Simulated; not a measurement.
**PtS: one change and its effect**

System: PtS (P4₂/mmc, 4 atoms in the cell).
Method of run A: Kohn-Sham DFT of a periodic cell, PBE with D3(BJ)-ATM, built-in PAW, no spin polarisation.

The structure derives from a Materials Project entry. Text and figures count atoms from 1; the logs count them from 0 in places.

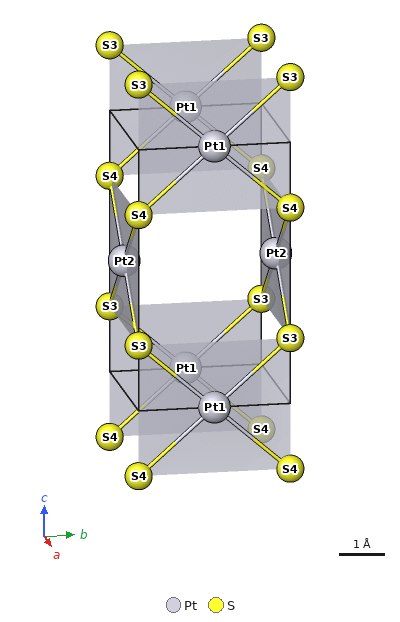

Fig. 1: The starting structure (polyhedral view of the cell of the calculation, seen slightly off an axis; polyhedra are completed across the faces of the cell; atoms are numbered from 1 in the order of the input). An atom can appear more than once, as a periodic image.

Input file, run A:
```yaml
crystal:
  lattice:
    - [3.49446173, 0.0, 0.0]
    - [0.0, 3.49446173, 0.0]
    - [0.0, 0.0, 6.11629389]
  atoms:
    - { symbol: Pt, position: [0.0, 0.5, 0.0] }
    - { symbol: Pt, position: [0.5, 0.0, 0.5] }
    - { symbol: S, position: [0.0, 0.0, 0.25] }
    - { symbol: S, position: [0.0, 0.0, 0.75] }
hamiltonian:
  xc: pbe
  pseudopotentials: { kind: paw }
  dispersion: d3bjatm
kpoints:
  mp_grid: { grid: [8, 8, 5] }
scf:
  occupations: { method: fermi_dirac, width: 0.05 }
output:
  forces: true
  stress: true
  eigenvalues: true
  write_density: true
  write_potential: true
  elf: true
  volumetric_format: npy
relax:
  f_tol: 0.01
  max_steps: 40
  cell: { stress_tol: 0.05 }
```

Launched with:
```bash
dft run input.yaml --threads 2 --pin off --max-ram 5632MiB --backend cpu --events-out ev --progress --plain --runs-dir out
```

Hardware: 2 threads of Intel Xeon @ 2.50GHz (Skylake/Cascade Lake), 16 GiB of memory available, shared host.

Output, shortened to warnings, some set-up lines, iterations and results (run A):
```
Basis set: ecut = 420 eV, 1449 PW (Γ), exchange–correlation on 48×48×90 points (8 copies of the dense FFT grid, shifted against one another)
Symmetry: 16 space group operations
k-points: 45 of 320
Initial density: superposition of atomic densities (neutral atoms: chi_scale 0, normalization atom), corrected by the library's trained network
[...]
SCF iter   1: F=—  HF=-26853.591557 eV  |F-HF|=—  |Δ(HF+E_count)|=         —  Δρ=3.30e-3  dr2=6.50e-3  ethr=1.77e-3  ⟨swp⟩=5.8  Hψ=5528  notcnv=0
SCF iter   2: F=—  HF=-26853.592370 eV  |F-HF|=—  |Δ(HF+E_count)|=   8.12e-4  Δρ=1.76e-3  dr2=1.90e-3  ethr=1.35e-5  ⟨swp⟩=2.1  Hψ=2445  notcnv=0  defer=2
SCF iter   3: F=—  HF=-26853.592523 eV  |F-HF|=—  |Δ(HF+E_count)|=   1.54e-4  Δρ=1.01e-3  dr2=6.20e-4  ethr=3.96e-6  ⟨swp⟩=2.0  Hψ=1928  notcnv=0  defer=2
SCF iter   4: F=—  HF=-26853.592653 eV  |F-HF|=—  |Δ(HF+E_count)|=   1.30e-4  Δρ=3.14e-4  dr2=3.67e-5  ethr=1.29e-6  ⟨swp⟩=2.2  Hψ=1810  notcnv=0  defer=2
SCF iter   5: F=—  HF=-26853.592834 eV  |F-HF|=—  |Δ(HF+E_count)|=   1.80e-4  Δρ=6.55e-5  dr2=1.49e-6  ethr=7.64e-8  ⟨swp⟩=2.0  Hψ=1916  notcnv=0  defer=2
[... 17 lines ...]
SCF iter   3: F=—  HF=-26853.594274 eV  |F-HF|=—  |Δ(HF+E_count)|=   4.60e-9  Δρ=2.20e-6  dr2=4.20e-9  ethr=1.47e-11  ⟨swp⟩=2.0  Hψ=1936  notcnv=0
SCF iter   4: F=—  HF=-26853.594274 eV  |F-HF|=—  |Δ(HF+E_count)|=  7.75e-10  Δρ=8.02e-7  dr2=2.28e-10  ethr=8.76e-12  ⟨swp⟩=2.0  Hψ=1929  notcnv=0
SCF iter   5: F=-26853.594274 eV  HF=-26853.594274 eV  |F-HF|=0.00e0  |Δ(HF+E_count)|=  5.09e-11  Δρ=2.37e-7  dr2=9.63e-12  ethr=1.00e-12  ⟨swp⟩=4.3  Hψ=6254  notcnv=0
SCF 4 converged in 5 iterations: F = -26853.594274 eV  dr2 = 9.63e-12
relax step   4: F+E_penalty+E_count = -26853.59427411 eV  Δ(F+E_penalty+E_count) = +1.461e-4 eV  max|allowed force component| = 1.527e-16 eV/Å  Δτ_max = 0.0000 Å  P = +0.000 …
basis re-selected at this cell: Δ(F+E_penalty+E_count) = +1.461e-4 eV, ΔP = +0.001 GPa vs the last step (what re-selecting the basis moved, of the pressure what is left beyond the Pulay correction that the steps carried, after the strain that the cell walked since its last selection, with what the …
SCF converged after 5 iterations
Free energy (F): -26853.594274 eV
Harris-Foulkes:  -26853.594274 eV  (|F-HF|=0.00e0)
Internal energy: -26853.594163 eV  (E = F + TS)
E sigma→0 (E₀):  -26853.594219 eV
Entropy (-TS):   -0.000111 eV (-0.028 meV/atom)
Fermi energy:    12.664591 eV
--- Per-component energies (eV) ---
  E_band       = -581.594402
  E_kinetic    = 1495.510444
  E_local      = -4847.848876  (includes V_loc(G=0)·N_el)
  E_nonlocal   = 455.227944
  E_hartree    = 1843.446072
  E_xc         = -719.314301
  E_vxc        = -782.637213  (∫ρ·V_xc dr)
  E_paw        = -20109.427381  (= ΣΔE_a)
  E_vpaw       = -588.739309  (= ΣTr[D̂ρ^β])
  E_aug_tail   = 0.000384  (compensation charges beyond the density's cutoff)
  E_ewald      = -4969.471704
  E_disp       = -1.716745  (pairwise vdW)
  E_smearing   = -0.000111  (= −TS)
  E_closure    = -0.000000  (closes the sum)
  Σ components = -26853.594274   (vs F -26853.594274, Δ=0.00e0)
--- Forces (eV/Å), atoms counted from 1 ---
  atom   1  Pt     0.00000000     0.00000000     0.00000000
  atom   2  Pt    -0.00000000     0.00000000     0.00000000
  atom   3  S      0.00000000     0.00000000     0.00000000
  atom   4  S      0.00000000     0.00000000    -0.00000000
  max |Σ_I F_I| component: 1.67e-16 eV/Å
--- Stress (GPa, compression-positive) ---
       -0.000656       0.000000       0.000000
        0.000000      -0.000656       0.000000
        0.000000       0.000000       0.001993
  P = ⅓ Tr σ = 0.0002 GPa (0.002 kbar)
--- Relaxed structure (3 steps of the walk, 3 accepted, 1 SCFs on fresh bases) ---
  F+E_penalty+E_count = -26853.59427411 eV   max|allowed force component| = 1.527e-16 eV/Å   (the final SCF, on the basis selected at the relaxed cell)
  cell:  # Å, volume = 74.1773 Å³
    - [3.4831478259241058, 3.9952547400246974e-35, 0.0]
    - [3.9952547400246974e-35, 3.4831478259241058, 0.0]
    - [0.0, 0.0, 6.114024694657807]
  atoms:
    - { symbol: Pt, position: [-2.5834584298953444e-35, 0.5, 4.7232768217762245e-35] }
[...]
```

For run B the input was changed thus:
```diff
-  dispersion: d3bjatm
```

What does this change do to the results?

The total energies belong to different models, so their difference says nothing on which is more stable or more accurate. The gap on the mesh goes from 0.48 to 0.42 eV. The volume per atom goes from 18.54 to 19.06 Å³. The SCF takes 21 iterations over all geometry steps against 19.

Output, shortened to warnings, some set-up lines, iterations and results (run B):
```
Basis set: ecut = 420 eV, 1449 PW (Γ), exchange–correlation on 48×48×90 points (8 copies of the dense FFT grid, shifted against one another)
Symmetry: 16 space group operations
k-points: 45 of 320
Initial density: superposition of atomic densities (neutral atoms: chi_scale 0, normalization atom), corrected by the library's trained network
[...]
SCF iter   1: F=—  HF=-26851.886133 eV  |F-HF|=—  |Δ(HF+E_count)|=         —  Δρ=3.30e-3  dr2=6.50e-3  ethr=1.77e-3  ⟨swp⟩=5.8  Hψ=5528  notcnv=0
SCF iter   2: F=—  HF=-26851.886945 eV  |F-HF|=—  |Δ(HF+E_count)|=   8.12e-4  Δρ=1.76e-3  dr2=1.90e-3  ethr=1.35e-5  ⟨swp⟩=2.1  Hψ=2445  notcnv=0  defer=2
SCF iter   3: F=—  HF=-26851.887099 eV  |F-HF|=—  |Δ(HF+E_count)|=   1.54e-4  Δρ=1.01e-3  dr2=6.20e-4  ethr=3.96e-6  ⟨swp⟩=2.0  Hψ=1928  notcnv=0  defer=2
SCF iter   4: F=—  HF=-26851.887229 eV  |F-HF|=—  |Δ(HF+E_count)|=   1.30e-4  Δρ=3.14e-4  dr2=3.67e-5  ethr=1.29e-6  ⟨swp⟩=2.2  Hψ=1810  notcnv=0  defer=2
SCF iter   5: F=—  HF=-26851.887409 eV  |F-HF|=—  |Δ(HF+E_count)|=   1.80e-4  Δρ=6.55e-5  dr2=1.49e-6  ethr=7.64e-8  ⟨swp⟩=2.0  Hψ=1916  notcnv=0  defer=2
[... 19 lines ...]
SCF iter   4: F=—  HF=-26851.900009 eV  |F-HF|=—  |Δ(HF+E_count)|=   6.41e-9  Δρ=8.85e-7  dr2=7.53e-10  ethr=1.88e-11  ⟨swp⟩=2.0  Hψ=1855  notcnv=0
SCF iter   5: F=—  HF=-26851.900009 eV  |F-HF|=—  |Δ(HF+E_count)|=   1.52e-9  Δρ=3.38e-7  dr2=1.13e-10  ethr=1.57e-12  ⟨swp⟩=2.0  Hψ=2008  notcnv=0
SCF iter   6: F=-26851.900009 eV  HF=-26851.900009 eV  |F-HF|=7.28e-12  |Δ(HF+E_count)|=  3.64e-11  Δρ=1.35e-7  dr2=1.75e-11  ethr=1.00e-12  ⟨swp⟩=6.0  Hψ=5868  notcnv=0
SCF 4 converged in 6 iterations: F = -26851.900009 eV  dr2 = 1.75e-11
relax step   4: F+E_penalty+E_count = -26851.90000928 eV  Δ(F+E_penalty+E_count) = -4.118e-4 eV  max|allowed force component| = 5.551e-17 eV/Å  Δτ_max = 0.0000 Å  P = -0.011 …
basis re-selected at this cell: Δ(F+E_penalty+E_count) = -4.118e-4 eV, ΔP = -0.002 GPa vs the last step (what re-selecting the basis moved, of the pressure what is left beyond the Pulay correction that the steps carried, after the strain that the cell walked since its last selection, with what the …
SCF converged after 6 iterations
Free energy (F): -26851.900009 eV
Harris-Foulkes:  -26851.900009 eV  (|F-HF|=7.28e-12)
Internal energy: -26851.899819 eV  (E = F + TS)
E sigma→0 (E₀):  -26851.899914 eV
Entropy (-TS):   -0.000190 eV (-0.048 meV/atom)
Fermi energy:    12.084869 eV
--- Per-component energies (eV) ---
  E_band       = -601.642268
  E_kinetic    = 1492.874776
  E_local      = -4921.997368  (includes V_loc(G=0)·N_el)
  E_nonlocal   = 455.340253
  E_hartree    = 1870.934286
  E_xc         = -718.262689
  E_vxc        = -781.213584  (∫ρ·V_xc dr)
  E_paw        = -20109.278493  (= ΣΔE_a)
  E_vpaw       = -588.515522  (= ΣTr[D̂ρ^β])
  E_aug_tail   = 0.000375  (compensation charges beyond the density's cutoff)
  E_ewald      = -4921.510959
  E_smearing   = -0.000190  (= −TS)
  E_closure    = -0.000000  (closes the sum)
  Σ components = -26851.900009   (vs F -26851.900009, Δ=0.00e0)
--- Forces (eV/Å), atoms counted from 1 ---
  atom   1  Pt     0.00000000     0.00000000     0.00000000
  atom   2  Pt     0.00000000     0.00000000     0.00000000
  atom   3  S      0.00000000     0.00000000    -0.00000000
  atom   4  S      0.00000000     0.00000000     0.00000000
  max |Σ_I F_I| component: 3.87e-29 eV/Å
--- Stress (GPa, compression-positive) ---
       -0.009093       0.000000       0.000000
        0.000000      -0.009093       0.000000
        0.000000       0.000000      -0.013849
  P = ⅓ Tr σ = -0.0107 GPa (-0.107 kbar)
--- Relaxed structure (3 steps of the walk, 3 accepted, 1 SCFs on fresh bases) ---
  F+E_penalty+E_count = -26851.90000928 eV   max|allowed force component| = 5.551e-17 eV/Å   (the final SCF, on the basis selected at the relaxed cell)
  cell:  # Å, volume = 76.2381 Å³
    - [3.5317477961712007, -5.593356636034576e-34, 0.0]
    - [-5.593356636034576e-34, 3.5317477961712007, 0.0]
    - [0.0, 0.0, 6.112128773880534]
  atoms:
    - { symbol: Pt, position: [9.817142033602308e-35, 0.5, 4.723276821776224e-35] }
    - { symbol: Pt, position: [0.5, -8.61152809965116e-37, 0.5] }
[...]
```

The two runs side by side:

| quantity | run A | run B |
| --- | --- | --- |
| outcome | converged | converged |
| free energy per atom (eV) | −6713.3986 | −6712.9750 |
| gap on the mesh (eV) | 0.48 | 0.42 |
| pressure (GPa) | 0.00 | −0.01 |
| volume per atom (Å³) | 18.54 | 19.06 |
| largest force (eV/Å) | 0.000 | 0.000 |
| SCF iterations | 19 | 21 |
| irreducible k-points | 45 | 45 |
| wall time (shared host) | 9.7 s | 9.5 s |

For both runs: Spin–orbit coupling is left out, which matters for Pt.
